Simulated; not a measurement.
Field-gradient calculation, with input and output: C$_{35}$N (part 1 of 3)

C$_{35}$N (defect cell, 36 atoms in the cell), computed with DFT, PBE, plane waves, PAW, Ueff = 20 eV on N p, spin-polarised.

The structure derives from an entry of the Crystallography Open Database. Some settings of this run were made unusual or wrong on purpose.

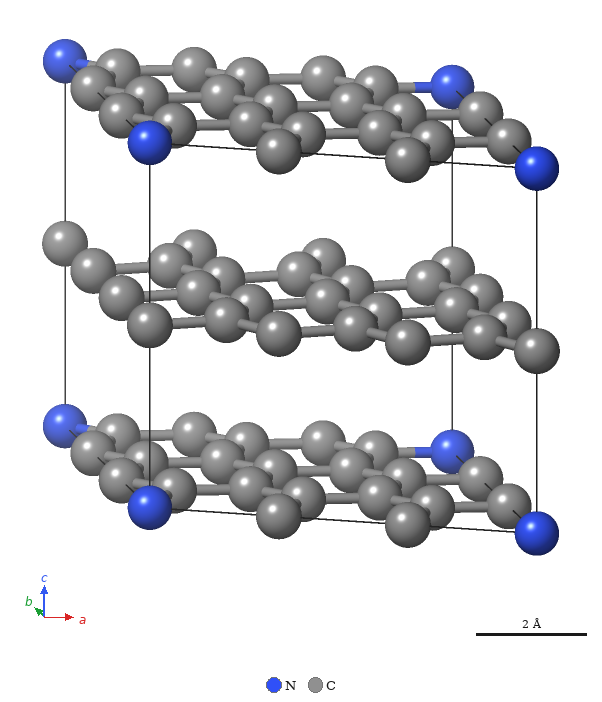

**Figure 1.** The input geometry (ball-and-stick view of the cell of the calculation, seen slightly off an axis).

### Input file
```yaml
crystal:
  lattice:
    - [7.41, 0.0, 0.0]
    - [-3.705, 6.4172482419, 0.0]
    - [0.0, 0.0, 6.79]
  atoms:
    - { symbol: "N", position: [0.0, 0.0, 0.0], spin: 1.0 }
    - { symbol: C, position: [0.0, 0.3333333333, 0.0] }
    - { symbol: C, position: [0.0, 0.6666666667, 0.0] }
    - { symbol: C, position: [0.3333333333, 0.0, 0.0] }
    - { symbol: C, position: [0.3333333333, 0.3333333333, 0.0] }
    - { symbol: C, position: [0.3333333333, 0.6666666667, 0.0] }
    - { symbol: C, position: [0.6666666667, 0.0, 0.0] }
    - { symbol: C, position: [0.6666666667, 0.3333333333, 0.0] }
    - { symbol: C, position: [0.6666666667, 0.6666666667, 0.0] }
    - { symbol: C, position: [0.0, 0.0, 0.5] }
    - { symbol: C, position: [0.0, 0.3333333333, 0.5] }
    - { symbol: C, position: [0.0, 0.6666666667, 0.5] }
    - { symbol: C, position: [0.3333333333, 0.0, 0.5] }
    - { symbol: C, position: [0.3333333333, 0.3333333333, 0.5] }
    - { symbol: C, position: [0.3333333333, 0.6666666667, 0.5] }
    - { symbol: C, position: [0.6666666667, 0.0, 0.5] }
    - { symbol: C, position: [0.6666666667, 0.3333333333, 0.5] }
    - { symbol: C, position: [0.6666666667, 0.6666666667, 0.5] }
    - { symbol: C, position: [0.1111111111, 0.2222222222, 0.005] }
    - { symbol: C, position: [0.1111111111, 0.5555555556, 0.005] }
    - { symbol: C, position: [0.1111111111, 0.8888888889, 0.005] }
    - { symbol: C, position: [0.4444444444, 0.2222222222, 0.005] }
    - { symbol: C, position: [0.4444444444, 0.5555555556, 0.005] }
    - { symbol: C, position: [0.4444444444, 0.8888888889, 0.005] }
    - { symbol: C, position: [0.7777777778, 0.2222222222, 0.005] }
    - { symbol: C, position: [0.7777777778, 0.5555555556, 0.005] }
    - { symbol: C, position: [0.7777777778, 0.8888888889, 0.005] }
    - { symbol: C, position: [0.2222222222, 0.1111111111, 0.505] }
    - { symbol: C, position: [0.2222222222, 0.4444444444, 0.505] }
    - { symbol: C, position: [0.2222222222, 0.7777777778, 0.505] }
    - { symbol: C, position: [0.5555555556, 0.1111111111, 0.505] }
    - { symbol: C, position: [0.5555555556, 0.4444444444, 0.505] }
    - { symbol: C, position: [0.5555555556, 0.7777777778, 0.505] }
    - { symbol: C, position: [0.8888888889, 0.1111111111, 0.505] }
    - { symbol: C, position: [0.8888888889, 0.4444444444, 0.505] }
    - { symbol: C, position: [0.8888888889, 0.7777777778, 0.505] }
magnetization:
  spin_polarized: true
kpoints:
  mp_grid: { grid: [3, 3, 3] }
scf:
  occupations: { method: fermi_dirac, width: 0.01 }
  max_iter: 100
hamiltonian:
  xc: pbe
  pseudopotentials: { kind: paw }
  hubbard: { sites: [{ species: "N", l: p, u_eff: 20.0 }] }
output:
  forces: true
  stress: true
  populations: true
  efg:
    quadrupole_moments_barn: { "N": 0.02044 }
    contact_densities: true
```

Command:
```bash
dft run input.yaml --threads 1 --pin off --max-ram 3072MiB --backend cpu --events-out ev --progress --plain --runs-dir out
```

### Log
```
N: projections on atomic orbitals take those of the free atom [He] 2s2 2p3, of charge +0.00 (hamiltonian.pseudopotentials.projection_atoms); the dataset's partial waves leave at most 9.3e-9 of an orbital's norm unspanned inside its sphere
C: projections on atomic orbitals take those of the free atom [He] 2s2 2p2, of charge +0.00 (hamiltonian.pseudopotentials.projection_atoms); the dataset's partial waves leave at most 3.7e-9 of an orbital's norm unspanned inside its sphere
Engine: dft, aarch64-unknown-linux-gnu
Pseudopotentials: kind: paw
Pseudopotential: N, paw, valence charge 5, recommended cutoff 420 eV (normal), N.paw
Pseudopotential: C, paw, valence charge 4, recommended cutoff 420 eV (normal), C.paw
Functional definition: PBE
  parameter kappa = 0.804
  parameter beta = 0.06672455060314922
  exchange = pbe_x(kappa = kappa, mu = beta*pi^2/3)
  correlation = pbe_c(beta = beta)
Crystal: 36 atoms, lattice volume = 322.877 Å³
Basis set: ecut = 420 eV, 6299 PW (Γ), exchange–correlation on 100×100×96 points (8 copies of the dense FFT grid, shifted against one another)
Bands: 109, of which v1, the nominal top of the filled ones, is band 73 counted from 1 (72 counted from 0)
Symmetry: 6 space group operations
Space group: P3m1 (ITA 156), of the structure as read, at distance tolerance 6.9e-5 Å
Magnetic group: BNS 156.49 (UNI 1279), of the structure as read, at distance tolerance 6.9e-5 Å
k-points: 7 of 27 (time reversal used)
Non-local potential: N, projectors of the file, l = 0: 2, l = 1: 2, l = 2: 1
Non-local potential: C, projectors of the file, l = 0: 2, l = 1: 2, l = 2: 1
PAW form: soft (Blöchl's): semilocal exchange-correlation on the pseudo side does not see the compensation charge
PAW one-centre angular grid: N, 110 points (default); XC on 64 Gauss nodes
PAW one-centre angular grid: C, 110 points (default); XC on 64 Gauss nodes
Starting moments: Σ|m| = 1 μB on 1 of 36 sites
Initial wavefunctions: pseudopotential atomic-orbital guess
Functional: x = pbe(κ = 0.804, μ = 0.2195149727645171), c = pbe(β = 0.06672455060314922)
SCF iter   1: F=—  HF=-9169.841549 eV  |F-HF|=—  |Δ(HF+E_count)|=         —  Δρ=6.54e-2 (↑6.46e-2 ↓6.54e-2)  dr2=5.39e1  dr2_m=2.07e-1  M=0.178 μB ∫|m|=1.555 μB  β_m=1.00  ethr=3.10e-3  ⟨swp⟩=6.5  Hψ=6800  notcnv=0  defer=197
preconditioner: auto → Kerker (q_TF=auto, 2.388 Å⁻¹)  [metal: Δε(μ)=0.031 eV  Ē_g=16.225 eV  σ=0.010 eV  W_gap=0.46  n_scr=70 (ndim 8)  ℏωp=24.9 eV  f_vac=0.000  D(μ)=4.52/eV (n_scr^D=20)]
spin=Collinear: Kerker preconditioning applied to the charge; magnetization (m = ρ↑ − ρ↓) channel mixes plain (no charge-response kernel on spin).
SCF iter   2: F=—  HF=-9162.603035 eV  |F-HF|=—  |Δ(HF+E_count)|=    7.24e0  Δρ=4.77e-2 (↑4.77e-2 ↓4.77e-2)  dr2=3.14e1  dr2_m=1.65e-2  M=0.186 μB ∫|m|=1.829 μB  β_m=1.00  ethr=3.10e-3  ⟨swp⟩=2.4  Hψ=2707  notcnv=0  defer=400
preconditioner: auto → Resta (q_TF=auto, 2.388 Å⁻¹)  ε∞=3.4  [insulator: Δε(μ)=0.065 eV  Ē_g=16.147 eV  σ=0.010 eV  W_gap=0.51  n_scr=70 (ndim 8)  ℏωp=24.9 eV  f_vac=0.000  D(μ)=3.94/eV (n_scr^D=20)  ε∞_Penn≈3.4]
spin=Collinear: Resta preconditioning applied to the charge; magnetization (m = ρ↑ − ρ↓) channel mixes plain (no charge-response kernel on spin).
SCF iter   3: F=—  HF=-9150.663632 eV  |F-HF|=—  |Δ(HF+E_count)|=    1.19e1  Δρ=1.06e-2 (↑1.06e-2 ↓1.04e-2)  dr2=1.54e0  dr2_m=7.41e-3  M=0.403 μB ∫|m|=1.767 μB  β_m=0.30  ethr=3.10e-3  ⟨swp⟩=3.5  Hψ=3137  notcnv=0  defer=401
SCF iter   4: F=—  HF=-9151.072972 eV  |F-HF|=—  |Δ(HF+E_count)|=   4.09e-1  Δρ=7.26e-3 (↑7.15e-3 ↓7.26e-3)  dr2=5.00e-1  dr2_m=1.57e-2  M=0.555 μB ∫|m|=1.603 μB  β_m=0.30  ethr=1.07e-3  ⟨swp⟩=2.2  Hψ=2611  notcnv=0  defer=404
SCF iter   5: F=—  HF=-9151.486077 eV  |F-HF|=—  |Δ(HF+E_count)|=   4.13e-1  Δρ=3.91e-3 (↑3.91e-3 ↓3.28e-3)  dr2=1.06e-1  dr2_m=2.20e-2  M=0.649 μB ∫|m|=1.477 μB  β_m=0.30  ethr=3.45e-4  ⟨swp⟩=2.5  Hψ=2271  notcnv=0  defer=404
SCF iter   6: F=—  HF=-9151.646286 eV  |F-HF|=—  |Δ(HF+E_count)|=   1.60e-1  Δρ=3.65e-3 (↑2.16e-3 ↓3.65e-3)  dr2=3.61e-2  dr2_m=1.87e-2  M=0.559 μB ∫|m|=1.386 μB  β_m=0.30  ethr=7.28e-5  ⟨swp⟩=2.4  Hψ=2750  notcnv=0  defer=400
SCF iter   7: F=—  HF=-9151.768715 eV  |F-HF|=—  |Δ(HF+E_count)|=   1.22e-1  Δρ=3.58e-3 (↑1.92e-3 ↓3.58e-3)  dr2=2.75e-2  dr2_m=2.03e-2  M=0.560 μB ∫|m|=1.314 μB  β_m=0.30  ethr=2.49e-5  ⟨swp⟩=2.7  Hψ=2311  notcnv=0  defer=400
SCF iter   8: F=—  HF=-9151.851249 eV  |F-HF|=—  |Δ(HF+E_count)|=   8.25e-2  Δρ=3.58e-3 (↑1.96e-3 ↓3.58e-3)  dr2=2.38e-2  dr2_m=2.11e-2  M=0.563 μB ∫|m|=1.248 μB  β_m=0.30  ethr=1.90e-5  ⟨swp⟩=2.7  Hψ=2302  notcnv=0  defer=400
SCF iter   9: F=—  HF=-9151.914677 eV  |F-HF|=—  |Δ(HF+E_count)|=   6.34e-2  Δρ=3.58e-3 (↑3.58e-3 ↓1.33e-3)  dr2=2.91e-2  dr2_m=1.64e-2  M=0.556 μB ∫|m|=1.215 μB  β_m=0.30  ethr=1.64e-5  ⟨swp⟩=3.4  Hψ=3174  notcnv=0  defer=400
SCF iter  10: F=—  HF=-9151.957665 eV  |F-HF|=—  |Δ(HF+E_count)|=   4.30e-2  Δρ=3.53e-3 (↑2.18e-3 ↓3.53e-3)  dr2=2.17e-2  dr2_m=2.24e-2  M=0.616 μB ∫|m|=1.155 μB  β_m=0.30  ethr=1.64e-5  ⟨swp⟩=3.1  Hψ=2740  notcnv=0  defer=400
SCF iter  11: F=—  HF=-9152.013213 eV  |F-HF|=—  |Δ(HF+E_count)|=   5.55e-2  Δρ=3.76e-3 (↑1.85e-3 ↓3.76e-3)  dr2=1.91e-2  dr2_m=2.22e-2  M=0.569 μB ∫|m|=1.081 μB  β_m=0.30  ethr=1.50e-5  ⟨swp⟩=2.5  Hψ=2433  notcnv=0  defer=400
SCF iter  12: F=—  HF=-9152.066026 eV  |F-HF|=—  |Δ(HF+E_count)|=   5.28e-2  Δρ=3.28e-3 (↑2.22e-3 ↓3.28e-3)  dr2=4.87e-3  dr2_m=2.20e-2  M=0.569 μB ∫|m|=1.034 μB  β_m=0.30  ethr=1.31e-5  ⟨swp⟩=3.0  Hψ=2532  notcnv=0  defer=398
SCF iter  13: F=—  HF=-9152.126109 eV  |F-HF|=—  |Δ(HF+E_count)|=   6.01e-2  Δρ=3.96e-3 (↑1.99e-3 ↓3.96e-3)  dr2=2.26e-2  dr2_m=2.51e-2  M=0.606 μB ∫|m|=1.011 μB  β_m=0.30  ethr=3.36e-6  ⟨swp⟩=2.9  Hψ=2602  notcnv=0  defer=398
SCF iter  14: F=—  HF=-9152.186727 eV  |F-HF|=—  |Δ(HF+E_count)|=   6.06e-2  Δρ=3.83e-3 (↑2.06e-3 ↓3.83e-3)  dr2=1.49e-2  dr2_m=2.50e-2  M=0.594 μB ∫|m|=0.971 μB  β_m=0.30  ethr=3.36e-6  ⟨swp⟩=3.1  Hψ=2783  notcnv=0  defer=398
SCF iter  15: F=—  HF=-9152.249494 eV  |F-HF|=—  |Δ(HF+E_count)|=   6.28e-2  Δρ=3.35e-3 (↑3.35e-3 ↓2.02e-3)  dr2=9.28e-3  dr2_m=2.12e-2  M=0.562 μB ∫|m|=0.916 μB  β_m=0.30  ethr=3.36e-6  ⟨swp⟩=3.2  Hψ=3446  notcnv=0  defer=398
SCF iter  16: F=—  HF=-9152.308659 eV  |F-HF|=—  |Δ(HF+E_count)|=   5.92e-2  Δρ=4.06e-3 (↑1.79e-3 ↓4.06e-3)  dr2=2.40e-2  dr2_m=2.40e-2  M=0.593 μB ∫|m|=0.918 μB  β_m=0.30  ethr=3.36e-6  ⟨swp⟩=3.4  Hψ=3168  notcnv=0  defer=398
SCF iter  17: F=—  HF=-9152.385223 eV  |F-HF|=—  |Δ(HF+E_count)|=   7.66e-2  Δρ=4.92e-3 (↑1.50e-3 ↓4.92e-3)  dr2=7.32e-2  dr2_m=2.46e-2  M=0.617 μB ∫|m|=0.935 μB  β_m=0.30  ethr=3.36e-6  ⟨swp⟩=2.6  Hψ=2600  notcnv=0  defer=398
SCF iter  18: F=—  HF=-9152.444716 eV  |F-HF|=—  |Δ(HF+E_count)|=   5.95e-2  Δρ=4.60e-3 (↑1.62e-3 ↓4.60e-3)  dr2=6.61e-2  dr2_m=2.25e-2  M=0.622 μB ∫|m|=0.946 μB  β_m=0.30  ethr=3.36e-6  ⟨swp⟩=2.8  Hψ=2734  notcnv=0  defer=398
SCF iter  19: F=—  HF=-9152.532198 eV  |F-HF|=—  |Δ(HF+E_count)|=   8.75e-2  Δρ=5.87e-3 (↑2.41e-3 ↓5.87e-3)  dr2=2.08e-1  dr2_m=2.24e-2  M=0.675 μB ∫|m|=1.022 μB  β_m=0.30  ethr=3.36e-6  ⟨swp⟩=2.7  Hψ=2750  notcnv=0  defer=398
SCF iter  20: F=—  HF=-9152.575014 eV  |F-HF|=—  |Δ(HF+E_count)|=   4.28e-2  Δρ=5.41e-3 (↑2.68e-3 ↓5.41e-3)  dr2=2.08e-1  dr2_m=1.91e-2  M=0.687 μB ∫|m|=1.074 μB  β_m=0.30  ethr=3.36e-6  ⟨swp⟩=2.8  Hψ=2711  notcnv=0  defer=398
SCF iter  21: F=—  HF=-9152.635532 eV  |F-HF|=—  |Δ(HF+E_count)|=   6.05e-2  Δρ=5.89e-3 (↑3.69e-3 ↓5.89e-3)  dr2=3.44e-1  dr2_m=1.77e-2  M=0.746 μB ∫|m|=1.158 μB  β_m=0.30  ethr=3.36e-6  ⟨swp⟩=2.6  Hψ=2582  notcnv=0  defer=398
Mixer restart at iter 21: flushing history
spin-set hold released at iteration 21 (site moments' squared step at or under half its running peak, from the soft ceiling on): the magnetisation degrees of freedom join the quasi-Newton model from the next iteration; the mixer history was flushed
SCF iter  22: F=—  HF=-9152.626275 eV  |F-HF|=—  |Δ(HF+E_count)|=   9.26e-3  Δρ=4.17e-3 (↑2.80e-3 ↓4.17e-3)  dr2=1.17e-1  dr2_m=1.39e-2  M=0.427 μB ∫|m|=0.771 μB  β_m=0.36  ethr=3.36e-6  ⟨swp⟩=3.4  Hψ=3466  notcnv=0  defer=401
SCF iter  23: F=—  HF=-9152.634233 eV  |F-HF|=—  |Δ(HF+E_count)|=   7.96e-3  Δρ=2.83e-3 (↑1.67e-3 ↓2.83e-3)  dr2=2.77e-2  dr2_m=7.62e-3  M=0.569 μB ∫|m|=0.956 μB  β_m=0.42  ethr=3.36e-6  ⟨swp⟩=3.3  Hψ=3126  notcnv=0  defer=401
SCF iter  24: F=—  HF=-9152.662514 eV  |F-HF|=—  |Δ(HF+E_count)|=   2.83e-2  Δρ=1.35e-3 (↑1.35e-3 ↓1.34e-3)  dr2=4.10e-3  dr2_m=3.33e-3  M=0.529 μB ∫|m|=0.909 μB  β_m=0.64  ethr=3.36e-6  ⟨swp⟩=3.0  Hψ=2893  notcnv=0  defer=401
SCF iter  25: F=—  HF=-9152.679030 eV  |F-HF|=—  |Δ(HF+E_count)|=   1.65e-2  Δρ=7.50e-4 (↑7.50e-4 ↓6.21e-4)  dr2=3.82e-3  dr2_m=6.13e-4  M=0.538 μB ∫|m|=0.868 μB  β_m=0.59  ethr=2.83e-6  ⟨swp⟩=3.0  Hψ=2987  notcnv=0  defer=401
SCF iter  26: F=—  HF=-9152.679579 eV  |F-HF|=—  |Δ(HF+E_count)|=   5.48e-4  Δρ=3.00e-4 (↑2.45e-4 ↓3.00e-4)  dr2=4.11e-4  dr2_m=1.63e-4  M=0.525 μB ∫|m|=0.876 μB  β_m=0.79  ethr=2.64e-6  ⟨swp⟩=2.1  Hψ=2247  notcnv=0  defer=398
SCF iter  27: F=—  HF=-9152.680038 eV  |F-HF|=—  |Δ(HF+E_count)|=   4.59e-4  Δρ=2.92e-4 (↑2.92e-4 ↓1.48e-4)  dr2=9.46e-4  dr2_m=9.30e-5  M=0.541 μB ∫|m|=0.918 μB  β_m=0.90  ethr=2.84e-7  ⟨swp⟩=3.0  Hψ=2580  notcnv=0  defer=398
SCF iter  28: F=—  HF=-9152.680119 eV  |F-HF|=—  |Δ(HF+E_count)|=   8.17e-5  Δρ=2.67e-4 (↑2.67e-4 ↓9.80e-5)  dr2=7.75e-4  dr2_m=5.06e-5  M=0.538 μB ∫|m|=0.927 μB  β_m=0.95  ethr=2.84e-7  ⟨swp⟩=2.0  Hψ=2107  notcnv=0  defer=398
SCF iter  29: F=—  HF=-9152.680118 eV  |F-HF|=—  |Δ(HF+E_count)|=   1.54e-6  Δρ=5.31e-5 (↑5.31e-5 ↓3.39e-5)  dr2=8.68e-6  dr2_m=4.17e-6  M=0.531 μB ∫|m|=0.912 μB  β_m=0.91  ethr=2.84e-7  ⟨swp⟩=2.0  Hψ=2040  notcnv=0  defer=398
SCF iter  30: F=—  HF=-9152.680156 eV  |F-HF|=—  |Δ(HF+E_count)|=   3.85e-5  Δρ=7.68e-5 (↑7.68e-5 ↓8.12e-6)  dr2=4.47e-5  dr2_m=4.81e-6  M=0.530 μB ∫|m|=0.907 μB  β_m=0.91  ethr=5.99e-9  ⟨swp⟩=2.9  Hψ=2585  notcnv=0  defer=398
SCF iter  31: F=—  HF=-9152.680156 eV  |F-HF|=—  |Δ(HF+E_count)|=   1.53e-8  Δρ=3.97e-5 (↑3.97e-5 ↓8.26e-6)  dr2=1.16e-5  dr2_m=1.34e-6  M=0.531 μB ∫|m|=0.907 μB  β_m=0.95  ethr=5.99e-9  ⟨swp⟩=2.0  Hψ=1988  notcnv=0  defer=398
SCF iter  32: F=—  HF=-9152.680156 eV  |F-HF|=—  |Δ(HF+E_count)|=   1.37e-7  Δρ=8.05e-6 (↑8.05e-6 ↓3.37e-6)  dr2=2.53e-7  dr2_m=8.14e-8  M=0.533 μB ∫|m|=0.906 μB  β_m=0.98  ethr=5.99e-9  ⟨swp⟩=2.0  Hψ=1903  notcnv=0  defer=398
iter 33 did not close the SCF: its close was put off for a magnetic moment that had not settled (scf_convergence_deferred on its scf_iter line)
SCF iter  33: F=-9152.680157 eV  HF=-9152.680157 eV  |F-HF|=2.70e-8  |Δ(HF+E_count)|=   1.36e-7  Δρ=2.89e-6 (↑2.89e-6 ↓2.11e-6)  dr2=4.77e-8  dr2_m=1.17e-8  M=0.533 μB ∫|m|=0.905 μB  β_m=0.91  ethr=6.90e-11  ⟨swp⟩=19.9  Hψ=12472  notcnv=0
iter 34 did not close the SCF: its close was put off for a magnetic moment that had not settled (scf_convergence_deferred on its scf_iter line)
SCF iter  34: F=-9152.680157 eV  HF=-9152.680157 eV  |F-HF|=1.08e-8  |Δ(HF+E_count)|=   1.73e-8  Δρ=1.26e-6 (↑1.26e-6 ↓8.62e-7)  dr2=1.50e-8  dr2_m=2.49e-9  M=0.533 μB ∫|m|=0.905 μB  β_m=0.92  ethr=3.29e-11  ⟨swp⟩=2.0  Hψ=4456  notcnv=0
iter 35 did not close the SCF: its close was put off for a magnetic moment that had not settled (scf_convergence_deferred on its scf_iter line)
SCF iter  35: F=-9152.680157 eV  HF=-9152.680157 eV  |F-HF|=1.36e-9  |Δ(HF+E_count)|=   1.80e-9  Δρ=4.74e-7 (↑4.74e-7 ↓2.51e-7)  dr2=1.93e-9  dr2_m=2.81e-10  M=0.533 μB ∫|m|=0.904 μB  β_m=0.96  ethr=1.03e-11  ⟨swp⟩=1.1  Hψ=3706  notcnv=0
SCF iter  36: F=-9152.680157 eV  HF=-9152.680157 eV  |F-HF|=1.62e-10  |Δ(HF+E_count)|=  1.82e-10  Δρ=1.42e-7 (↑1.26e-7 ↓1.42e-7)  dr2=2.31e-10  dr2_m=2.52e-11  M=0.533 μB ∫|m|=0.904 μB  ethr=1.33e-12  ⟨swp⟩=1.0  Hψ=3558  notcnv=0
SCF 1 converged in 36 iterations: F = -9152.680157 eV  dr2 = 2.31e-10
  greatest PAW one-centre occupation: 0.757 electrons in one spin orbital (limit 2), on the N atom at site 0 (counted from 0), in its partial waves of l = 0
```

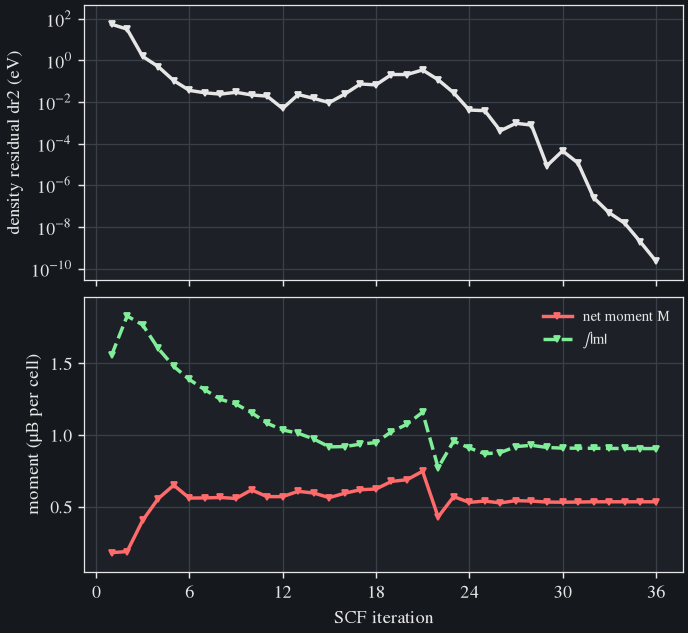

**Figure 2.** Convergence of the self-consistent field: density residual dr2 and magnetic moment against the SCF iteration. The residual falls unevenly and jumps up by a factor of two or more 6 times on the way down. The net moment goes from 0.2 to 0.5 μB per cell.

```
SCF converged after 36 iterations
Magnetization: 0.5331 μB (72.7666 up, 72.2334 down)
Absolute magnetization: 0.9046 μB (∫|ρ↑−ρ↓|, with the PAW one-centre terms)
Spin contamination: 0.0439 ħ² per cell (⟨S²⟩ above its minimum at these occupations)
Per-site moments (μB) at R_I (Å): [(0.028529572407904723, 0.5884144324515157), (-0.00796867872304715, 0.5884144324515156), (-0.007968678723047165, 0.5884144324515156), (-0.007968678723047152, 0.5884144324515157), (-0.007968678723047143, 0.5884144324515156), (-0.004809462526959303, 0.5884144324515149), (-0.007968678723047153, 0.5884144324515157), (-0.010634185750515102, 0.5884144326279399), (-0.007968678723047183, 0.5884144324515156), (0.009187803128105297, 0.5884144324515157), (0.004183649371509641, 0.5884144324515155), (0.0041836493715096445, 0.5884144324515157), (0.00418364937150964, 0.5884144324515156), (0.004183649371509653, 0.5884144324515155), (0.008808056177094504, 0.5884144326279396), (0.004183649371509658, 0.5884144324515157), (0.008662526797753433, 0.5884144324515155), (0.0041836493715096314, 0.5884144324515157), (0.0314933982518953, 0.5884144324515156), (0.008620017105063807, 0.5884144324515156), (0.031493398251895316, 0.5884144324515157), (0.037341206659456026, 0.5884144324515157), (0.0086200171050638, 0.5884144324515158), (0.008620017105063799, 0.5884144324515149), (0.037341206659455985, 0.5884144324515156), (0.037341206659455985, 0.5884144324515156), (0.031493398251895385, 0.5884144324515157), (-0.004247349159302145, 0.5884144324515155), (-0.004262963897130334, 0.5884144324515158), (-0.004262963897130338, 0.5884144324515157), (-0.004279314834119654, 0.5884144324515155), (-0.004279314834119649, 0.5884144324515156), (-0.004262963897130347, 0.5884144324515157), (-0.004247349159302143, 0.5884144324515155), (-0.004279314834119624, 0.5884144324515155), (-0.004247349159302144, 0.5884144324515157)]
Free energy (F): -9152.680157 eV
Harris-Foulkes:  -9152.680157 eV  (|F-HF|=1.62e-10)
Internal energy: -9152.674231 eV  (E = F + TS)
E sigma→0 (E₀):  -9152.677194 eV
Entropy (-TS):   -0.005925 eV (-0.165 meV/atom)
Fermi energy:    6.991932 eV
```

Cost: the run behind this (36 atoms in its input) took 2.8 min (wall time) on one thread of Arm Neoverse V2. The host was shared, and the program was a development build.
